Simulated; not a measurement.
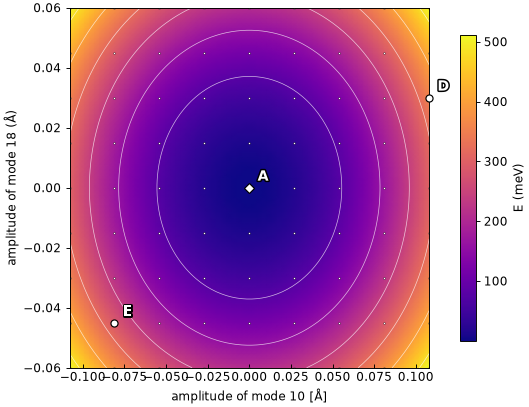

SiC (P6_3mc, No. 186; 8 atoms in the cell). The energy is mapped over two normal modes frozen in (zone-centre modes of the 8-atom cell of this scan). The first coordinate is: amplitude of mode 10 (394 cm⁻¹), largest displacement; the second: amplitude of mode 18 (778 cm⁻¹), largest displacement. Nothing is relaxed (the cell and all other modes fixed). The scan uses a 9 × 9 grid; 25 points were computed and 56 follow by symmetry. Points are written as (first, second). Energies: meV per cell, counted from the lowest grid point. These are results of DFT PBEsol, scalar-relativistic, plane waves, PAW, not measurements. Settings: cutoff 520 eV, k-mesh 12×12×4 in the order of the run's cell vectors, gaussian smearing 0.05 eV, no spin polarisation.

In the figure: a smooth colour map with a few white contour lines, dots at the grid points, lettered points. Between grid points the surface is interpolated.

Is A the lowest point of the computed grid?

Answer. Yes. A, at (0.000 Å, 0.000 Å), has the lowest energy of the grid.

Rank the lettered points by energy, lowest first.

Answer. A (0 meV), E (288 meV), D (355 meV).

What kind of point is each of A, E: minimum, saddle, maximum or slope?

Answer. A: minimum; E: on a slope. (In these two coordinates alone; a stationary point may lie a little off the grid point.)

PAW datasets: the set soft_1.

Cost: the run behind this (8 atoms in its input) took 8.1 min on 2 threads of Intel Xeon Platinum 8488C (Sapphire Rapids). Command: `dft run input.yaml --threads 2 --pin off --max-ram 4096MiB --backend cpu --events-out ev --progress --plain --runs-dir out`. The host was shared, so the time is rough. The program was a development build.
